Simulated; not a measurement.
Structure data:

```xyz
8
Lattice="5.7640 0.0000 0.0000 0.0000 5.7640 0.0000 0.0000 0.0000 5.7640" Properties=species:S:1:pos:R:3 pbc="T T T"
Hg    0.0000    0.0000    0.0000
Te    2.8820    0.0000    0.0000
Hg    0.0000    2.8820    2.8820
Te    2.8820    2.8820    2.8820
Hg    2.8820    0.0000    2.8820
Te    0.0000    0.0000    2.8820
Hg    2.8820    2.8820    0.0000
Te    0.0000    2.8820    0.0000
```

What crystal do these data define?

Answer. The material is HgTe. The atoms follow space group Fm-3m (No. 225); the Bravais lattice is face-centred cubic. Its structure type: rock salt (NaCl type). The cell has 8 atoms, namely 4 Hg, 4 Te. The polyhedra are HgTe6 octahedra; they share corners and edges. Hg is linked to six Te in an octahedral arrangement at 2.88 Å. Each Te atom is coordinated by six Hg in an octahedral arrangement at 2.88 Å. The bonds build a three-dimensional framework.

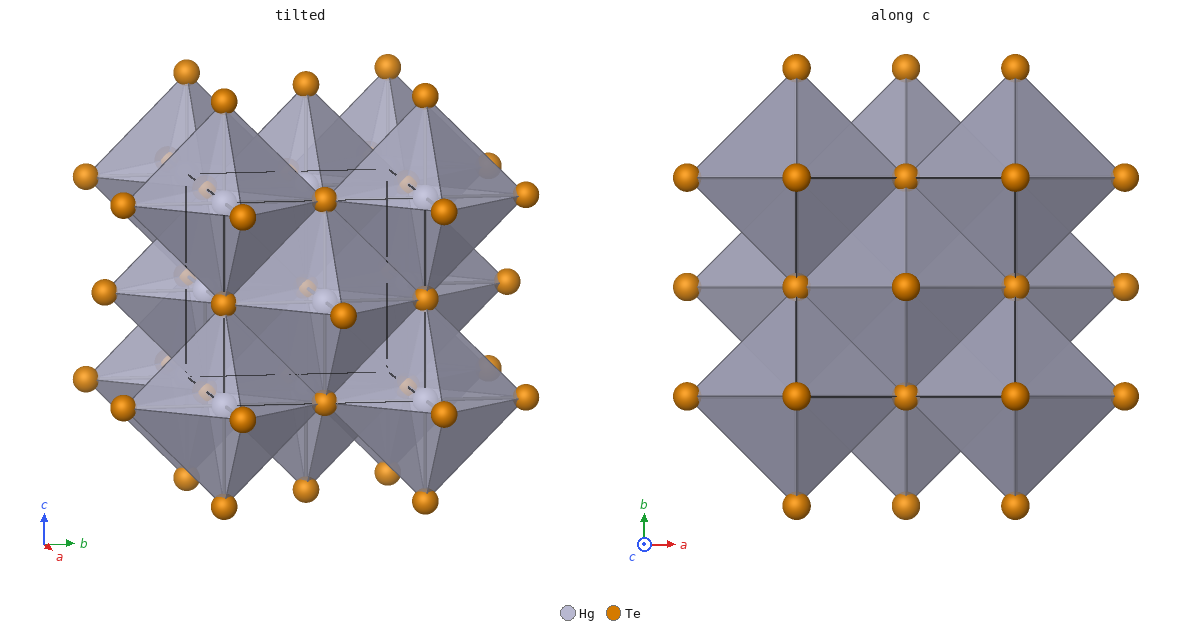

Polyhedral representation of a periodic structure, projected slightly off an axis and along the c axis. Thin lines show the conventional unit cell, with boundary atoms drawn in all their periodic places. Some atoms of the next cells are drawn as well.

Provenance: a structure as deposited in the Crystallography Open Database. The cell was then strained or its atoms displaced on purpose. It went into a calculation with the program.

At this level of theory the cell isn't at rest (compressed, at 15 GPa), so its distances can differ from those at equilibrium, the more so the softer the solid.

Cost: the run behind this (2 atoms in its input) needed 33 s on one thread (processor not recorded). The program was a development build.
